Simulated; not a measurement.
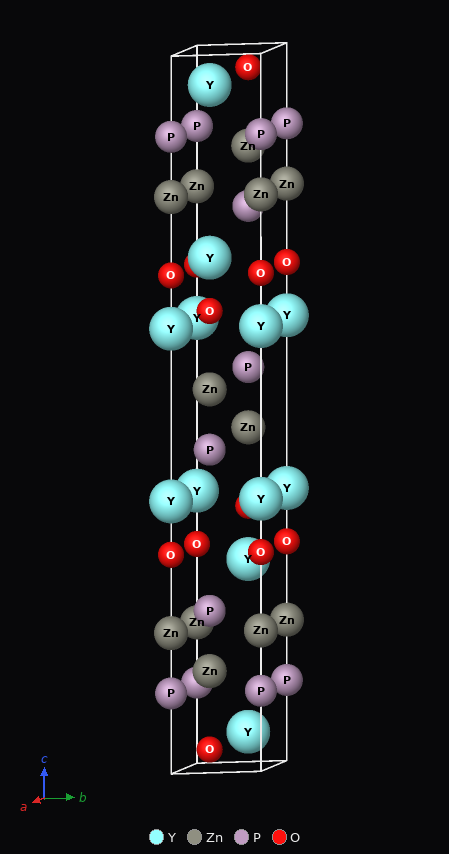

The figure gives a spheres-only picture of the atoms, viewed slightly off an axis. One conventional unit cell is framed, with atoms on its boundary repeated.

YZnPO, space group R-3m (No. 166), a = 3.875 Å, b = 3.875 Å, c = 30.293 Å, α = 90.00°, β = 90.00°, γ = 120.00°. Its origin is a structure listed in the Materials Project. Earlier steps of the study, as a rule a relaxation of our own, may have changed the cell and positions, so they can lie some per cent off the listed ones. A calculation with the program used it as input.

This one geometry was computed with an electronic-structure code (DFT, plane waves, PAW) at five levels of theory: HSE06, PBE0, PBE, PBE with spin-orbit coupling and r2SCAN. It was relaxed beforehand with r2SCAN.

Question: Which level gives the highest pressure at this volume, and what does that say about its equilibrium volume?

Answer: Highest: PBE (1.8 GPa) and PBE with spin-orbit coupling (1.8 GPa), which points to the largest equilibrium volume. Lowest, with the smallest volume: HSE06 (0.5 GPa), PBE0 (0.3 GPa) and r2SCAN (0.0 GPa). Levels within 0.5 GPa of each other can't be told apart.

Question: How does the band gap change with the level of theory?

Answer: PBE with spin-orbit coupling: a gap of 1.25 eV, indirect; PBE: a gap of 1.27 eV, indirect; r2SCAN: a gap of 1.56 eV, indirect; HSE06: a gap of 2.05 eV, indirect; PBE0: a gap of 2.71 eV, indirect.

Question: Collect the results in a table.

Answer:
| level | cutoff (eV) | k-mesh of the run's cell | gap (eV) | pressure (GPa) |
| --- | --- | --- | --- | --- |
| HSE06 | 420 | 4×4×4 | 2.05 | 0.5 |
| PBE0 | 420 | 4×4×4 | 2.71 | 0.3 |
| PBE | 420 | 8×8×8 | 1.27 | 1.8 |
| PBE with spin-orbit coupling | 420 | 8×8×8 | 1.25 | 1.8 |
| r2SCAN | 500 | 8×8×8 | 1.56 | 0.0 |

Gaps are taken on the k-mesh, the band path or extra points of each run.

Timing: 5 timed runs behind this (inputs of 8 atoms) took 9 s to 2.4 min of wall time each (median 64 s), on 4 threads of Arm Neoverse V1. For example: PBE band structure, 9 s; r2SCAN single point, 15 s; HSE06 single point, 2.4 min; PBE0 single point, 2.4 min. Launch command: `dft run input.yaml --threads 4 --pin off --max-ram 5529MiB --backend cpu --events-out ev --progress --plain --runs-dir out`. Each time covers all that its run computed. The hosts were shared with other jobs. The program was a development build.
